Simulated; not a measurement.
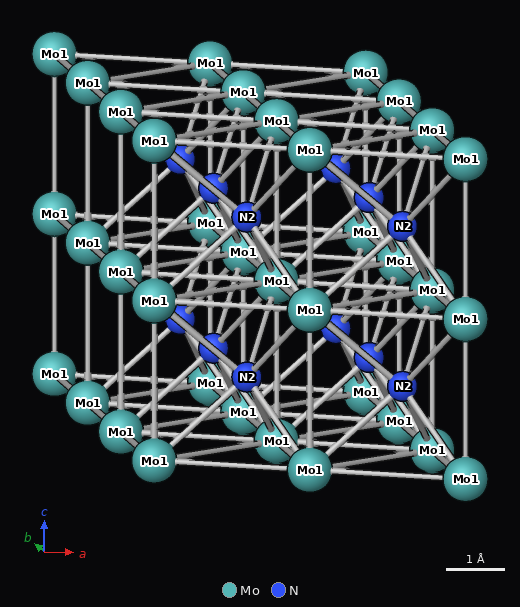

The starting point is solid MoN (set up in P-6m2). Style: ball-and-stick. Shown: the cell of the calculation, repeated 2 × 3 × 2 with one cell outlined, slightly off an axis.

The calculation used DFT r2SCAN, scalar-relativistic, plane waves, PAW. (plane-wave cutoff 500 eV; k-point mesh 18 × 18 × 14; occupations gaussian; smearing width 0.1 eV; no spin polarisation)

Change: The volume is changed by −3.0 %. The cell's shape and the atoms are relaxed at that volume.

**What is the effect?**

The energy rises by 11.0 meV per atom. The pressure goes from 0.0 to 12.0 GPa. The drawn cell changes as follows: a = b 2.863 → 2.830 Å (−1.1 %), c 2.839 → 2.818 Å (−0.8 %); the volume changes by −3.0 %. The atoms keep their places relative to the cell (all moves are under 0.005 Å). Among the bonded contacts that change: Mo–Mo 2.863 → 2.830 Å, Mo–Mo 2.839 → 2.818 Å, Mo–N 2.179 → 2.157 Å. The space group stays P-6m2 (No. 187).

Wall times with 2 atoms in the input: r2SCAN fixed-volume relaxation, 51 s; r2SCAN cell relaxation, 85 s. They ran on one thread of Intel Xeon Platinum 8488C (Sapphire Rapids). The times give a sense of scale, and aren't a controlled comparison. The hosts were shared, so the times are rough. The program was a development build.
